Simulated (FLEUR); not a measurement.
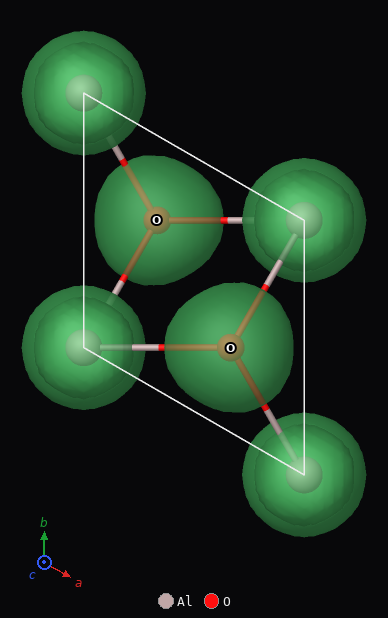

Figure. Al2O3. Isosurface of the electron density at 1 e/Å³ (green), seen along the c axis. Sticks mark near contacts.

Space group P-3m1; a structure from a database of computed crystals, not necessarily the ambient phase.

Computed with FLEUR MaX-R8.1 (later development tree), Kohn-Sham DFT of a periodic cell, r2SCAN, all-electron.

What does this surface tell about the bonding?

Answer. At this value the density breaks into separate islands. It bridges none of the near contacts. It is pinched off along the sampled Al–O (1.68 Å) and Al–O (1.84 Å) contacts. On the grid the lowest density along these lines, outside the cores, is 0.82 e/Å³ (Al–O, 1.68 Å) and 0.58 e/Å³ (Al–O, 1.84 Å).

Timing: the r2SCAN band structure behind this (5 atoms in its input) took 35 min of wall time on one thread of Arm Neoverse V1. The host was shared with other jobs, which can slow a run.
